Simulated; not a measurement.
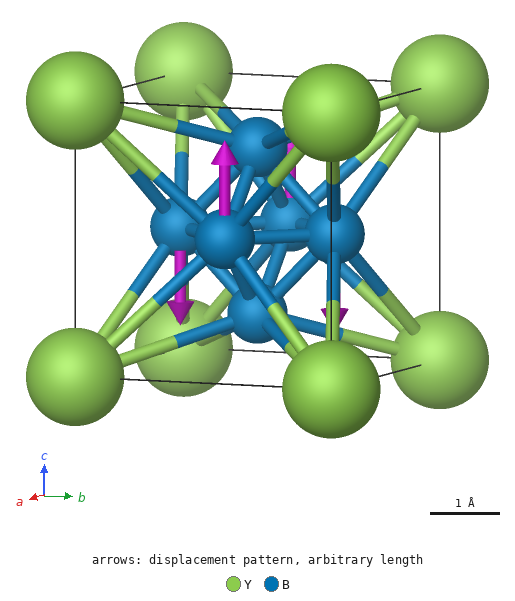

One vibrational mode of crystalline YB₆ at the zone centre. Displacements are drawn as purple arrows; their common scale and sign are arbitrary. The picture is a ball-and-stick view of the cell of the calculation, seen slightly off an axis.

All numbers below come from DFT LDA, scalar-relativistic, plane waves, PAW.

Input file:
```yaml
crystal:
  lattice:
    - [4.0413625867, 0.0, 0.0]
    - [0.0, 4.0413625867, 0.0]
    - [0.0, 0.0, 4.0413625867]
  atoms:
    - { symbol: "Y", position: [0.0, 0.0, 0.0] }
    - { symbol: B, position: [0.1990074366, 0.5, 0.5] }
    - { symbol: B, position: [0.5, 0.1990074366, 0.5] }
    - { symbol: B, position: [0.8009925634, 0.5, 0.5] }
    - { symbol: B, position: [0.5, 0.8009925634, 0.5] }
    - { symbol: B, position: [0.5, 0.5, 0.1990074366] }
    - { symbol: B, position: [0.5, 0.5, 0.8009925634] }
basis:
  ecutwfc: 420
kpoints:
  mp_grid: { grid: [10, 10, 10] }
hamiltonian:
  xc: lda
scf:
  occupations: { method: fermi_dirac, width: 0.15 }
output:
  eigenvalues: true
phonons:
  method: dfpt
  eigenvectors: true
```

Command:
```bash
dft run input.yaml --threads 2 --pin off --max-ram 6144MiB --backend cpu --events-out ev --progress --plain --runs-dir out
```

The frequencies depend somewhat on the k-mesh and the smearing.

> Give the symmetry, activity and frequency of this mode.

This is the T₂u mode (triply degenerate; one member of the set is drawn) at 65.9 meV, optical level 2 of 7, counted from below, silent by symmetry (neither infrared- nor Raman-active). The Y atoms stay at rest; all motion is along c; atoms of one kind move against one another, with no net shift of their sublattice.

The LDA phonon run behind this took 61 s on 2 threads of Arm Neoverse V1, with a peak memory of 1.3 GiB. The host was shared, and the program was a development build.
